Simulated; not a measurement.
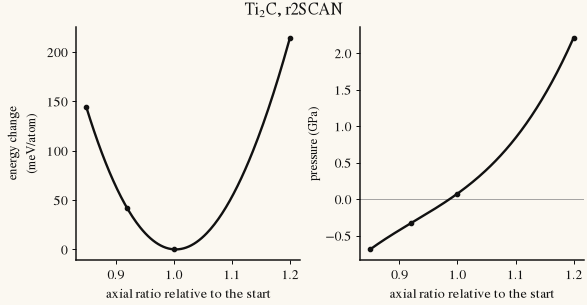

The plot gives the computed energy change and pressure against relative axial ratio for Ti₂C, space group R-3m (No. 166).

Cell as given: a = 5.138 Å, b = 5.138 Å, c = 5.138 Å, α = 34.86°, β = 34.86°, γ = 34.86°; 3 atoms.

Calculation: deformation of a crystal at fixed volume, lengths along the axis scaled against those across it, fractional coordinates fixed, by plane-wave density functional theory with PAW datasets, free energies less that of the undisturbed cell, pressure positive in compression; scalar-relativistic. Level: r2SCAN, no spin polarisation.

```
       setting                              value
   wave cutoff                             500 eV
        k mesh                           24×24×24
   occupations                           Gaussian
smearing width                            0.15 eV
       k shift             (0, 0, 0) (mesh steps)
         start                            relaxed
          path                              axial
axis direction  (0, 0, 1) (Cartesian unit vector)
```

Give the values behind the plot as a table.

| axial ratio relative to the start | energy change (meV/atom) | pressure (GPa) |
| --- | --- | --- |
| 0.85 | 144 | −0.690 |
| 0.92 | 42 | −0.332 |
| 1.00 | 0 | 0.073 |
| 1.20 | 215 | 2.212 |

Limits of the calculation: the atomic fractions, and in a volume scan the shape, are frozen while scaling, which makes layered, chain and framework solids too stiff.

Time and hardware: 4 of the runs behind this (r2SCAN single point; inputs of 3 atoms) took 72 s to 2 min of wall time each, on one thread of Intel Xeon Platinum 8375C (Ice Lake). Launch command: `dft run input.yaml --threads 1 --pin off --max-ram 2560MiB --backend cpu --events-out ev --progress --plain --runs-dir out`. The hosts were shared with other jobs. The program was a development build.
